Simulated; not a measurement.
# Run report: WTe2, single-point calculation

- system: WTe2 (P-6m2, 9 atoms in the cell)
- method: DFT, PBE, dispersion d3bj, plane waves, PAW

The structure derives from a Materials Project entry.

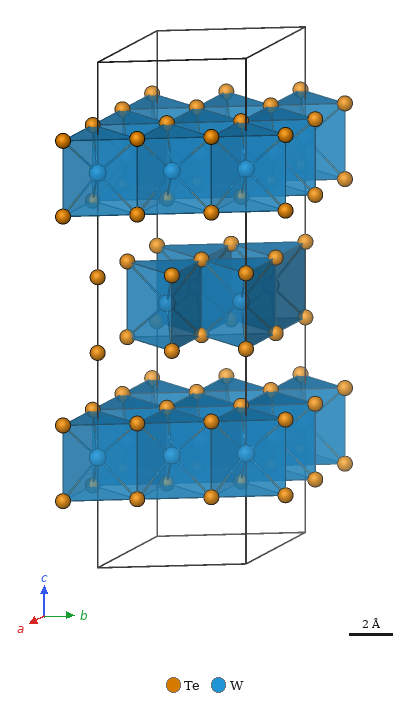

**Figure 1.** The structure as given in the input (polyhedral view of the 2 × 2 repeat of the cell, with the vacuum cut short, seen slightly off an axis; polyhedra are completed across the faces of the cell). An atom can appear more than once, as a periodic image.

### Input file
```yaml
crystal:
  lattice:
    - [3.5035720373, 0.0, 0.0]
    - [-1.7517860187, 3.0341823883, 0.0]
    - [0.0, 0.0, 30.6479333778]
  atoms:
    - { symbol: Te, position: [0.0, 0.0, 0.0595087113] }
    - { symbol: Te, position: [0.3333333333, 0.6666666667, 0.7165450076] }
    - { symbol: Te, position: [0.3333333333, 0.6666666667, 0.1643384605] }
    - { symbol: Te, position: [0.3333333333, 0.6666666667, 0.8356615395] }
    - { symbol: Te, position: [0.3333333333, 0.6666666667, 0.2834549924] }
    - { symbol: Te, position: [0.0, 0.0, 0.9404912887] }
    - { symbol: W, position: [0.0, 0.0, 0.7760805436] }
    - { symbol: W, position: [0.0, 0.0, 0.2239194564] }
    - { symbol: W, position: [0.3333333333, 0.6666666667, 0.0] }
basis:
  ecutwfc: 420
kpoints:
  mp_grid: { grid: [6, 6, 1] }
hamiltonian:
  xc: pbe
  dispersion: d3bj
scf:
  occupations: { method: gaussian, width: 0.02 }
  max_iter: 2.5
output:
  forces: true
  eigenvalues: true
  stress: true
```

Machine: 2 threads of Intel Xeon (Sapphire Rapids), 16 GiB of memory available, shared host.

Run as:
```bash
dft run input.yaml --threads 2 --pin off --max-ram 5120MiB --backend cpu --events-out ev --progress --plain --runs-dir out
```

### The program's output
```
Error: YAML parse error: error: line 25 column 13: invalid u64
  --> <input>:25:13
   |
23 | scf:
24 |   occupations: { method: gaussian, width: 0.02 }
25 |   max_iter: 2.5
   |             ^ invalid u64
26 | output:
27 |   forces: true
   |
```

### What the run reported

| quantity | value |
| --- | --- |
| outcome | refused by the program |
| space group (tolerance 0.01 Å) | P-6m2 (187) |

### Diagnosis

The input was spoiled on purpose: a value of the wrong type. The program refused the input: “YAML parse error: error: line 25 column 13: invalid u64 --> <input>:25:13 | 23 | scf: 24 | occupations: { method: gaussian, width: 0.02 } 25 | max_iter: 2.5 | ^ invalid u64 26 | output: 27 | forces: true |”

The run behind this (9 atoms in its input) lasted 0.03 s of wall time on 2 threads of Intel Xeon Platinum 8488C (Sapphire Rapids). The machine was shared, so the time is rough. The program was a development build.
